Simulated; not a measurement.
# WSe2: 5 runs along one coordinate

System: WSe2 (9 atoms in the cell).
Method: DFT r2SCAN, scalar-relativistic, plane waves, PAW, no spin polarisation.

The 5 runs differ only in the geometry, by a shift of atoms along one path in a fixed cell. The shift s is measured from run 3: W1 moves along the Cartesian direction (0.00, 0.00, 1.00), and W2, W3, Se4, Se5, Se6, Se7 and Se8 with it in fixed proportion. The structure derives from a Materials Project entry.

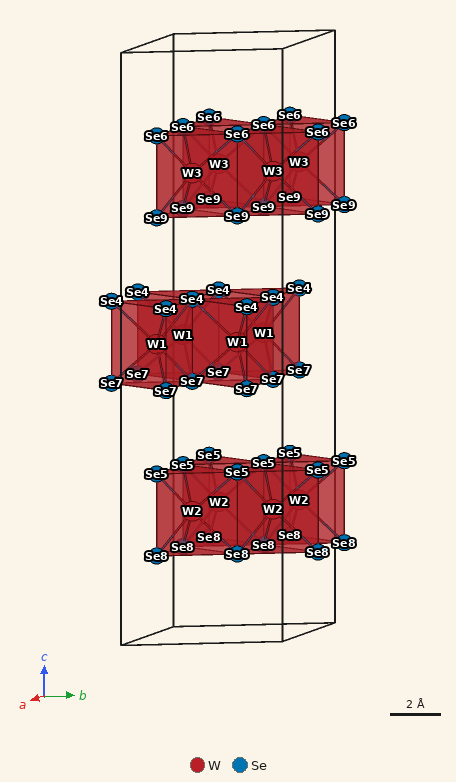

Figure 1. The structure of run 3 (polyhedral view of the 2 × 2 repeat of the cell, with the vacuum cut short, seen slightly off an axis; polyhedra are completed across the faces of the cell; atoms are numbered from 1 in the order of the input). An atom can appear more than once, as a periodic image.

**Input of run 3**
```yaml
crystal:
  lattice:
    - [3.3144241466, 0.0, 0.0]
    - [-1.6572120733, 2.8703755099, 0.0]
    - [0.0, 0.0, 29.8000909728]
  atoms:
    - { symbol: W, position: [0.6666666667, 0.3333333333, 0.0016778472] }
    - { symbol: W, position: [0.3333333333, 0.6666666667, 0.7691005974] }
    - { symbol: W, position: [0.3333333333, 0.6666666667, 0.2292215386] }
    - { symbol: Se, position: [0.3333333333, 0.6666666667, 0.057443317] }
    - { symbol: Se, position: [0.6666666667, 0.3333333333, 0.8248920548] }
    - { symbol: Se, position: [0.6666666667, 0.3333333333, 0.2849551137] }
    - { symbol: Se, position: [0.3333333333, 0.6666666667, 0.9458962652] }
    - { symbol: Se, position: [0.6666666667, 0.3333333333, 0.7133576069] }
    - { symbol: Se, position: [0.6666666667, 0.3333333333, 0.1734556814] }
basis:
  ecutwfc: 500
kpoints:
  mp_grid: { grid: [12, 12, 1] }
hamiltonian:
  xc: r2scan
scf:
  occupations: { method: gaussian, width: 0.05 }
output:
  forces: true
  stress: true
  eigenvalues: true
```

Command:
```bash
dft run input.yaml --threads 2 --pin off --max-ram 5120MiB --backend cpu --events-out ev --progress --plain --runs-dir out
```

Run 2 differs from it as follows:
```diff
-    - { symbol: W, position: [0.6666666667, 0.3333333333, 0.0016778472] }
-    - { symbol: W, position: [0.3333333333, 0.6666666667, 0.7691005974] }
-    - { symbol: W, position: [0.3333333333, 0.6666666667, 0.2292215386] }
-    - { symbol: Se, position: [0.3333333333, 0.6666666667, 0.057443317] }
-    - { symbol: Se, position: [0.6666666667, 0.3333333333, 0.8248920548] }
-    - { symbol: Se, position: [0.6666666667, 0.3333333333, 0.2849551137] }
-    - { symbol: Se, position: [0.3333333333, 0.6666666667, 0.9458962652] }
-    - { symbol: Se, position: [0.6666666667, 0.3333333333, 0.7133576069] }
-    - { symbol: Se, position: [0.6666666667, 0.3333333333, 0.1734556814] }
+    - { symbol: W, position: [0.6666666667, 0.3333333333, -0.0067113889] }
+    - { symbol: W, position: [0.3333333333, 0.6666666667, 0.7732952573] }
+    - { symbol: W, position: [0.3333333333, 0.6666666667, 0.2334161985] }
+    - { symbol: Se, position: [0.3333333333, 0.6666666667, 0.0490943614] }
+    - { symbol: Se, position: [0.6666666667, 0.3333333333, 0.8290227145] }
+    - { symbol: Se, position: [0.6666666667, 0.3333333333, 0.2891733122] }
+    - { symbol: Se, position: [0.3333333333, 0.6666666667, 0.9375473096] }
+    - { symbol: Se, position: [0.6666666667, 0.3333333333, 0.7175758054] }
+    - { symbol: Se, position: [0.6666666667, 0.3333333333, 0.1775863411] }
```

**Results, with one run withheld**

```csv
run,shift s of W1 (Å),"free energy per atom, from the lowest run given (meV)",pressure (GPa),gap on the mesh (eV),force along the path (eV/Å)
1,−0.4500,9.09,0.24,1.27,0.521
2,−0.2500,?,?,?,?
3,0.0000,0.00,0.01,1.51,−0.039
4,0.1000,0.91,0.03,1.47,−0.127
5,0.2500,4.50,0.13,1.37,−0.319
```

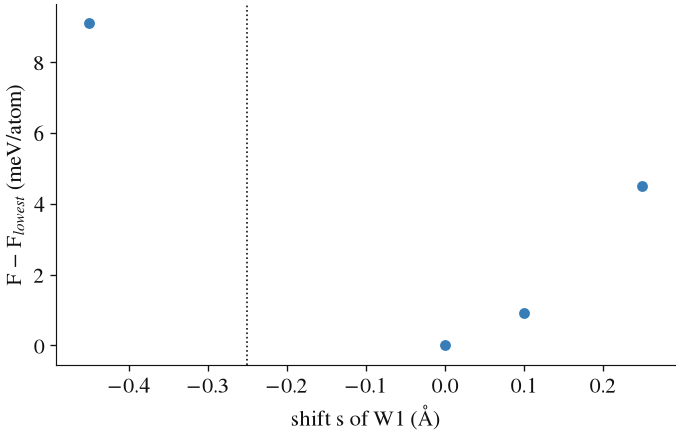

Figure 2. Free energy per atom of the runs given; the dotted line marks run 2.

What should run 2 give?

A quadratic polynomial in the coordinate, fitted to the 4 runs given, misses them by at most 0.04 meV per atom. With x = s + 0.0250, it reads F = −0.10715 + 1.6379 x + 54.784 x² (meV per atom). At run 2 it gives 2.30 meV per atom, and the run itself gives 1.76. The slope of the fit gives a force −dF/ds of 0.207 eV/Å along the path (summed over the atoms that move), and the printed forces give 0.181 eV/Å. The fit has its minimum at s = −0.0399 Å. The fit misses that run by 0.54 meV per atom. The gap on the mesh lies between 1.27 eV (run 1) and 1.51 eV (run 3); run 2 has 1.44 eV. These are gaps of this functional on this mesh, which can miss the band edges; they aren't the measured gap.

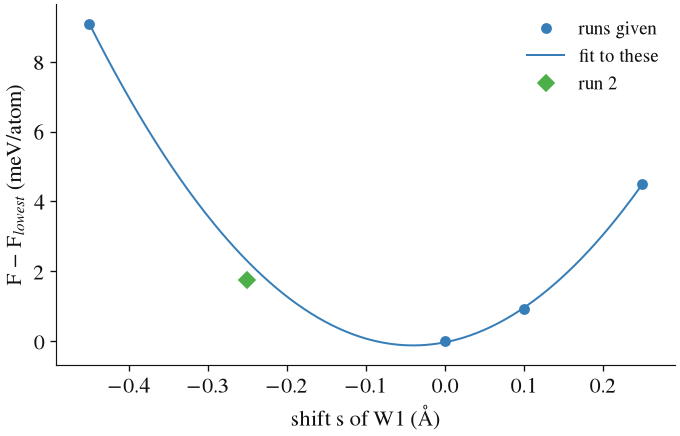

Figure 3. The fit and the withheld run.

**Output, shortened to warnings, some set-up lines, iterations and results (run 2)**
```
Basis set: ecut = 500 eV, 7129 PW (Γ), exchange–correlation on 100×100×900 points (64 copies of the dense FFT grid, shifted against one another)
Symmetry: 6 space group operations
k-points: 19 of 144 (time reversal used)
Initial density: superposition of atomic densities (neutral atoms: chi_scale 0, normalization atom), corrected by the library's trained network
[...]
SCF iter   1: F=—  HF=-64065.921372 eV  |F-HF|=—  |Δ(HF+E_count)|=         —  Δρ=4.60e-3  dr2=6.78e-2  dr2_τ=1.31e-1  ethr=1.77e-3  ⟨swp⟩=7.8  Hψ=6089  notcnv=0  defer=5
SCF iter   2: F=—  HF=-64066.093852 eV  |F-HF|=—  |Δ(HF+E_count)|=   1.72e-1  Δρ=2.99e-3  dr2=1.59e-2  dr2_τ=1.74e-3  ethr=4.91e-5  ⟨swp⟩=3.5  Hψ=3762  notcnv=0  defer=104
SCF iter   3: F=—  HF=-64066.103885 eV  |F-HF|=—  |Δ(HF+E_count)|=   1.00e-2  Δρ=1.65e-3  dr2=5.31e-3  dr2_τ=3.22e-4  ethr=1.15e-5  ⟨swp⟩=2.0  Hψ=1939  notcnv=0  defer=66
SCF iter   4: F=—  HF=-64066.108467 eV  |F-HF|=—  |Δ(HF+E_count)|=   4.58e-3  Δρ=4.04e-4  dr2=1.11e-3  dr2_τ=5.08e-5  ethr=3.85e-6  ⟨swp⟩=2.1  Hψ=2087  notcnv=0  defer=66
SCF iter   5: F=—  HF=-64066.108569 eV  |F-HF|=—  |Δ(HF+E_count)|=   1.02e-4  Δρ=1.32e-4  dr2=1.06e-4  dr2_τ=7.22e-6  ethr=8.01e-7  ⟨swp⟩=2.5  Hψ=2490  notcnv=0  defer=66
SCF iter   6: F=—  HF=-64066.108587 eV  |F-HF|=—  |Δ(HF+E_count)|=   1.86e-5  Δρ=5.37e-5  dr2=6.84e-6  dr2_τ=9.67e-7  ethr=7.66e-8  ⟨swp⟩=2.5  Hψ=1888  notcnv=0  defer=66
SCF iter   7: F=—  HF=-64066.108574 eV  |F-HF|=—  |Δ(HF+E_count)|=   1.34e-5  Δρ=1.76e-5  dr2=1.49e-6  dr2_τ=4.41e-8  ethr=4.96e-9  ⟨swp⟩=3.5  Hψ=3024  notcnv=0  defer=66
SCF iter   8: F=—  HF=-64066.108576 eV  |F-HF|=—  |Δ(HF+E_count)|=   2.31e-6  Δρ=5.17e-6  dr2=3.38e-7  dr2_τ=3.79e-9  ethr=1.08e-9  ⟨swp⟩=2.5  Hψ=2053  notcnv=0  defer=66
SCF iter   9: F=—  HF=-64066.108577 eV  |F-HF|=—  |Δ(HF+E_count)|=   2.79e-7  Δρ=3.80e-6  dr2=3.56e-7  dr2_τ=3.80e-9  ethr=7.25e-11  ⟨swp⟩=11.7  Hψ=6555  notcnv=0
SCF iter  10: F=-64066.108577 eV  HF=-64066.108577 eV  |F-HF|=7.24e-9  |Δ(HF+E_count)|=   2.02e-8  Δρ=1.17e-6  dr2=2.44e-8  dr2_τ=9.14e-11  ethr=7.25e-11  ⟨swp⟩=3.5  Hψ=5841  …
SCF 1 converged in 10 iterations: F = -64066.108577 eV  dr2 = 2.44e-8
SCF converged after 10 iterations
Free energy (F): -64066.108577 eV
Harris-Foulkes:  -64066.108577 eV  (|F-HF|=7.24e-9)
Internal energy: -64066.108577 eV  (E = F + TS)
E sigma→0 (E₀):  -64066.108577 eV
Fermi energy:    7.021169 eV
--- Per-component energies (eV) ---
  E_band       = -3524.305894
  E_kinetic    = 2069.417444
  E_local      = -115813.411948  (includes V_loc(G=0)·N_el)
  E_nonlocal   = -3564.816385
  E_hartree    = 57145.575407
  E_xc         = -1338.720308
  E_vxc        = -1416.886832  (∫ρ·V_xc dr)
  E_paw        = -37331.239970  (= ΣΔE_a)
  E_vpaw       = 838.662385  (= ΣTr[D̂ρ^β])
  E_aug_tail   = -0.001433  (compensation charges beyond the density's cutoff)
  E_vtau       = 71.601207  (kinetic-family band-sum trace: ∫τ·v_τ [+ j·A + Jᵃ·Aᵃ] dr)
  E_ewald      = 34779.441084
  E_core_change = -12.352468  (= ΣΔE_core)
  E_smearing   = -0.000000  (= −TS)
  E_closure    = -0.000000  (closes the sum)
  Σ components = -64066.108577   (vs F -64066.108577, Δ=0.00e0)
--- Forces (eV/Å), atoms counted from 1 ---
  atom   1  W      0.00000000    -0.00000000     0.05915204
  atom   2  W      0.00000000     0.00000000    -0.03531929
  atom   3  W      0.00000000     0.00000000    -0.02383920
  atom   4  Se     0.00000000     0.00000000     0.00251782
  atom   5  Se    -0.00000000    -0.00000000    -0.04771329
  atom   6  Se    -0.00000000    -0.00000000    -0.01585413
  atom   7  Se     0.00000000     0.00000000     0.05922731
  atom   8  Se     0.00000000    -0.00000000    -0.00844090
  atom   9  Se     0.00000000    -0.00000000     0.01027985
  max |Σ_I F_I| component: 1.02e-5 eV/Å
--- Stress (GPa, compression-positive) ---
        0.034322       0.000000       0.000000
        0.000000       0.034322       0.000000
        0.000000       0.000000       0.105221
  P = ⅓ Tr σ = 0.0580 GPa (0.580 kbar)
```

Notes: Spin–orbit coupling is left out, which matters for W.

Cost: 5 timed runs behind this (r2SCAN single point; inputs of 9 atoms) needed 30 to 39 s of wall time each (median 32 s), on 2 threads of virtual AMD Turin (Zen 5). The hosts were shared, so the times are rough. The program was a development build.
